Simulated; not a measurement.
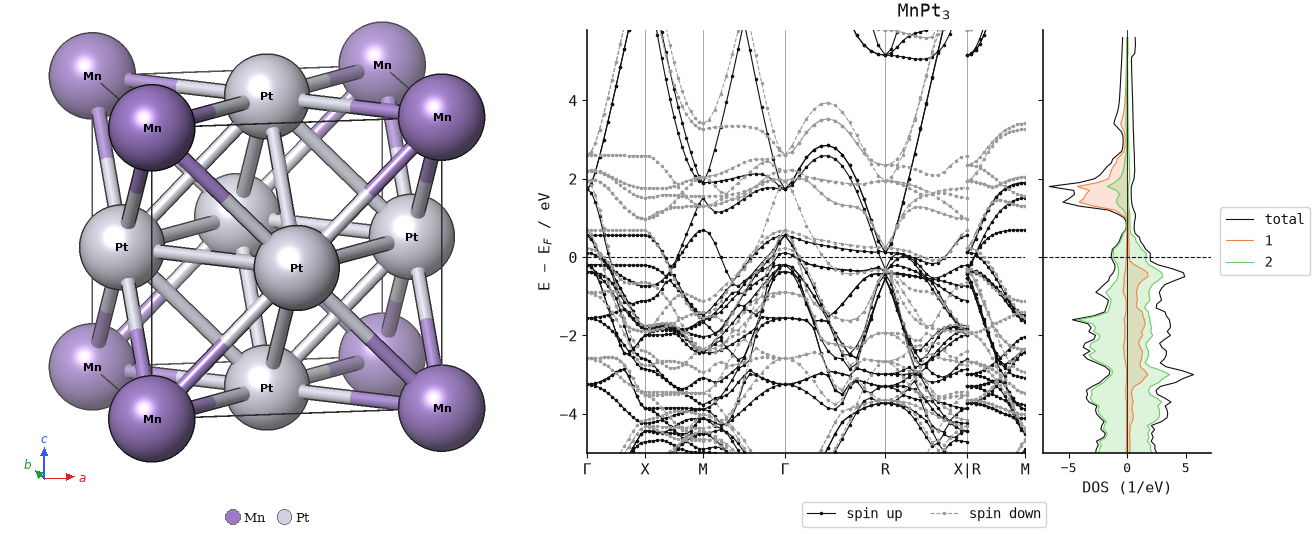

Band structure and density of states, beside the structure. Energies are counted from the Fermi level. The partial curves are projected on Löwdin-orthogonalised atomic shells. Spin-down states are drawn negative.

Structure: MnPt₃, space group Pm-3m (No. 221), 4 atoms in the cell; a = 3.93 Å, b = 3.93 Å, c = 3.93 Å, α = 90.00°, β = 90.00°, γ = 90.00°.

Method: DFT PBEsol, scalar-relativistic, plane waves, PAW, spin-polarised, 12×12×12 k mesh, 420 eV cutoff, Gaussian smearing of 0.1 eV.

Assign each number in the legend. The candidates: Mn 3d, Pt 5d.

1 is Mn 3d; 2 is Pt 5d.

Metal, semiconductor or insulator?

A metal: 5 spin-up and 5 spin-down bands cross the Fermi level along this path.

The cell is at −9 GPa in this functional. Spin-orbit coupling is left out, which matters for Pt.

Run time: a run of the PBEsol single point behind this (4 atoms in its input) needed 2 min of wall time on one thread of Arm Neoverse V1, with a peak memory of 0.71 GiB. The host was shared, and the program was a development build.
